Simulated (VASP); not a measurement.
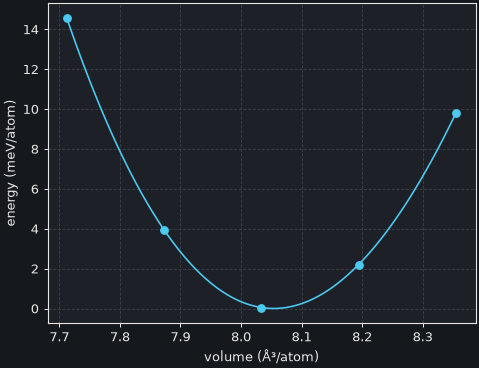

Plotted: energy against volume for SiO₂, space group P4_2/mnm (No. 136).

Cell as given: a = 4.231 Å, b = 4.231 Å, c = 2.692 Å, α = 90.00°, β = 90.00°, γ = 90.00°; 6 atoms.

Computed with VASP 6.6.1: plane-wave DFT, no spin polarisation; energies at scaled volumes of the given cell, shape and fractions fixed, counted from the fit's minimum, third-order Birch-Murnaghan fit. Level: PBE.

- k mesh: 6×6×8
- occupations: Gaussian
- smearing width: 0.02 eV
- potentials: VASP PAW PBE potentials, recommended
- wave cutoff: 520 eV

This calculation gives: equilibrium volume 8.05 Å³/atom and bulk modulus 298 GPa.

Now the level changes from PBE to PBE with D3(BJ). Predict the effect.

The equilibrium volume falls from 8.05 to 7.91 Å³/atom (−1.7 %) and the bulk modulus rises from 298 to 310 GPa (+4.0 %).

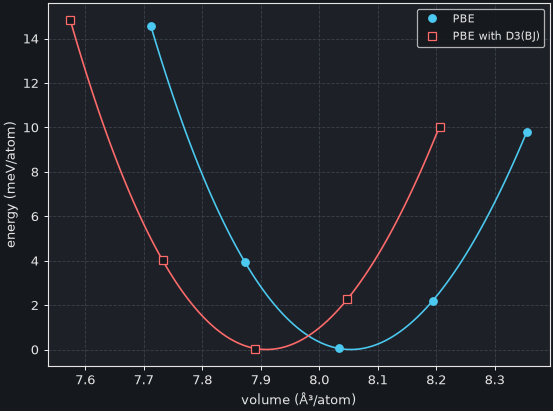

The two results together.

For both, limits of the calculation: the atomic fractions, and in a volume scan the shape, are frozen while scaling, which makes layered, chain and framework solids too stiff.

V0 and the bulk modulus come from third-order Birch–Murnaghan fits.

Wall times with 6 atoms in the input: PBE+D3(BJ) equation of state (6 runs), 25 s to 2.3 min each on 2 MPI ranks of Intel Xeon Platinum 8375C (Ice Lake); PBE equation of state (6 runs), 41 s to 3.6 min each on 2 MPI ranks of AMD EPYC 7R43 (Zen 3). Launch command: `mpirun -np 2 vasp_std > vasp.out`. Each time covers all that its run computed. The hosts were shared with other jobs.
